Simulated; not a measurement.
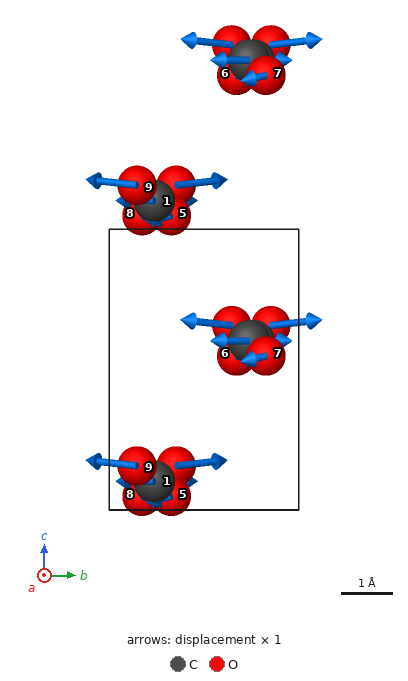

A relaxation of a crystal of CO2 (set up in Pna2_1) (coarse preliminary run). The starting structure is drawn; blue arrows show the displacements (the part carried along by the change of the cell is left out), at their true length.

A ball-and-stick model of the cell of the calculation, repeated 1 × 1 × 2 with one cell outlined, seen along the a axis.

Method: DFT PBEsol, scalar-relativistic, plane waves, PAW.

Input
```yaml
crystal:
  lattice:
    - [10.994667, 0.0, 0.0]
    - [0.0, 3.766817, 0.0]
    - [0.0, 0.0, 5.583264]
  atoms:
    - { symbol: C, position: [0.66376, 0.237282, 0.102277] }
    - { symbol: C, position: [0.33624, 0.762718, 0.602277] }
    - { symbol: C, position: [0.83624, 0.737282, 0.602277] }
    - { symbol: C, position: [0.16376, 0.262718, 0.102277] }
    - { symbol: O, position: [0.565421, 0.327711, 0.048622] }
    - { symbol: O, position: [0.434579, 0.672289, 0.548622] }
    - { symbol: O, position: [0.934579, 0.827711, 0.548622] }
    - { symbol: O, position: [0.065421, 0.172289, 0.048622] }
    - { symbol: O, position: [0.76255, 0.146742, 0.1571] }
    - { symbol: O, position: [0.23745, 0.853258, 0.6571] }
    - { symbol: O, position: [0.73745, 0.646742, 0.6571] }
    - { symbol: O, position: [0.26255, 0.353258, 0.1571] }
basis:
  ecutwfc: 420
kpoints:
  mp_grid: { grid: [2, 6, 4] }
hamiltonian:
  xc: pbesol
scf:
  occupations: { method: gaussian, width: 0.1 }
output:
  forces: true
  stress: true
  eigenvalues: true
relax:
  adjacent_minimum: "off"
  f_tol: 0.05
  max_steps: 80
  cell: { stress_tol: 0.5 }
```

Atoms of which element are displaced furthest, and by how much?

Oxygen: up to 1.19 Å, against 0.87 Å for carbon.

What did the optimiser do to the structure, and how much energy did it gain?

After 11 accepted moves (13 points after the start) the energy has fallen by 0.183 eV per cell of the calculation. Largest force component: 0.78 eV/Å at the start, 0.04 eV/Å at the end. The pressure goes from −1.64 to 0.05 GPa. The line search rejected the trial step at point 6 of the run, counted from 0. At 1 point the geometry stayed and the basis and grid were re-selected for the new cell (energy shift of 6.3 meV per cell of the calculation at most each time). The largest moves relative to the cell, 1.19 Å, are those of O9, O10, O11 and O12. O12 goes roughly along [−1 3 0]. Largest moves by element: O 1.19 Å, C 0.87 Å. The drawn cell changes as follows: a 10.995 → 11.067 Å (+0.7 %), b 3.767 → 3.733 Å (−0.9 %), c 5.583 → 5.557 Å (−0.5 %); the volume changes by −0.7 %. Near-neighbour distances that change, for instance: C1–O9 1.179 → 1.167 Å, C1–O5 1.173 → 1.167 Å. The space group stays Pna2_1 (No. 33).

Time and hardware: the PBEsol cell relaxation behind this (12 atoms in its input) took 97 s on 4 threads (processor not recorded). The program was a development build.
